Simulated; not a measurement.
System: Te2Mo.

Input

```
crystal:
  lattice:
    - [6.3616090156, 0.0, 0.0]
    - [0.0, 3.48040306, 0.0]
    - [-0.0857412231, 0.0, 36.1758904685]
  atoms:
    - { symbol: Te, position: [0.07915213, 0.75, 0.44347268] }
    - { symbol: Te, position: [0.92084787, 0.25, 0.55652732] }
    - { symbol: Te, position: [0.5707489, 0.25, 0.45929642] }
    - { symbol: Te, position: [0.4292511, 0.75, 0.54070358] }
    - { symbol: Mo, position: [0.81865244, 0.75, 0.50253463] }
    - { symbol: Mo, position: [0.18134756, 0.25, 0.49746537] }
basis:
  ecutwfc: 420
kpoints:
  mp_grid: { grid: [6, 10, 1] }
hamiltonian:
  xc: lda
scf:
  occupations: { method: gaussian, width: 0.1 }
output:
  forces: true
  stress: true
  eigenvalues: true
  write_density: true
  write_potential: true
  elf: true
  volumetric_format: npy
relax:
  adjacent_minimum: "off"
  f_tol: 0.005
  max_steps: 80
  cell: { stress_tol: 0.05 }
```

Command:

```sh
dft run input.yaml --threads 1 --pin off --max-ram 2560MiB --backend cpu --events-out ev --progress --plain --runs-dir out
```

Below, planes, directions and counts refer to the conventional cell (a = 6.28 Å, b = 3.35 Å, c = 36.14 Å, α = 90.00°, β = 90.01°, γ = 90.00°).

The fields are those of the run's last geometry, not of the input's.

Space group P2₁/m; a cell that goes back to a database of computed crystals (as listed there, or changed since), not necessarily the ambient phase; computed without spin polarisation.

All numbers below come from DFT LDA, scalar-relativistic, plane waves, PAW.

> What will maps of the valence pseudo-density and electron localisation function show?

Te–Mo (2.68 Å): ρ at the midpoint is about 0.45 e/Å³; the ELF is about 0.45 at the midpoint.
Te–Mo (2.79 Å): ρ is about 0.42 e/Å³ halfway; the ELF peaks at about 0.70 between the atoms.

> Does the calculation give a band gap?

It has no gap at the Fermi level in this calculation; for some compounds with open d or f shells that is a failure of the functional, or of the magnetic order tried, and not a property.

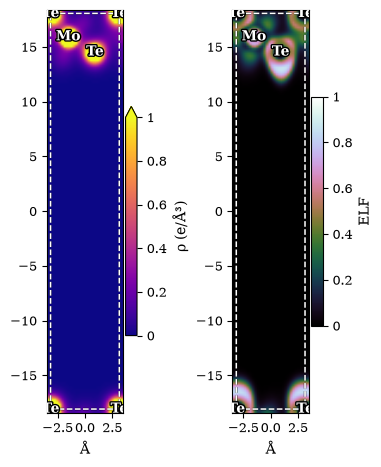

Computed valence pseudo-density and electron localisation function on the (010) plane of the conventional cell, in this order. 

The density is the valence pseudo-density of a PAW calculation; it isn't the true density close to the nuclei.
